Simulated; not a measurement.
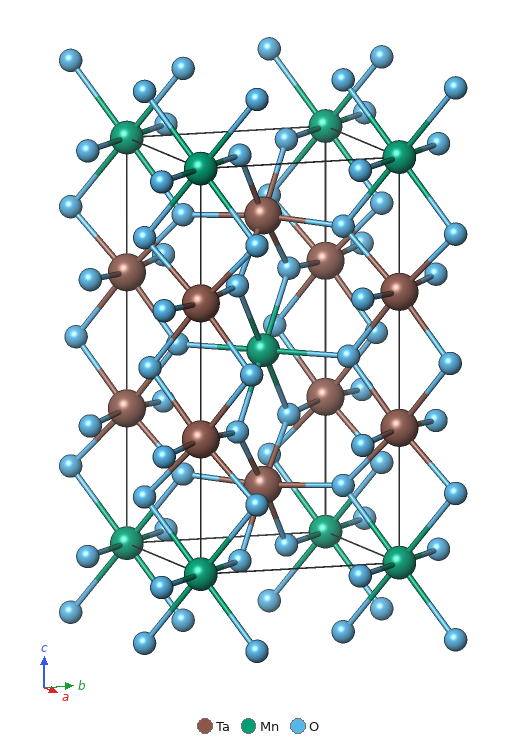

Drawn in the ball-and-stick manner and seen slightly off an axis. The wireframe shows the conventional unit cell. Some atoms of the next cells are drawn as well.

The box has a = 4.814 Å, b = 4.814 Å, c = 9.329 Å, α = 90.00°, β = 90.00°, γ = 90.00°.

The bonds drawn are Mn–O up to 2.67 Å, O–Ta up to 2.51 Å (cut-off distances).

The composition is Ta2MnO6.

> Which of the 230 space groups is it?

P4_2/mnm (No. 136), with Ta on 4e, Mn on 2a, O on 4g and O on 8j.

> Which atoms are bonded to Ta?

Each Ta has six O in a distorted octahedral arrangement at about 2.0 Å. Some metal-metal contacts may not be counted.

> Which atoms are bonded to O?

Each O has two Ta and one Mn (about 2.0 Å to Ta, 2.1 to 2.2 Å to Mn).

> What extended units do the bonds make?

The bonds build a three-dimensional framework.

Starting structure: a structure listed in the Materials Project. Earlier steps of the study may have refined or changed the cell and positions. It was run through an electronic-structure code as a DFT input.

The run behind this (18 atoms in its input, 2 SCF iterations) needed 30 s of wall time on 4 threads of Intel Xeon Platinum 8488C (Sapphire Rapids). Command: `dft run input.yaml --threads 4 --pin off --max-ram 9216MiB --backend cpu --events-out ev --progress --plain --runs-dir out`. The host was shared, and the program was a development build.
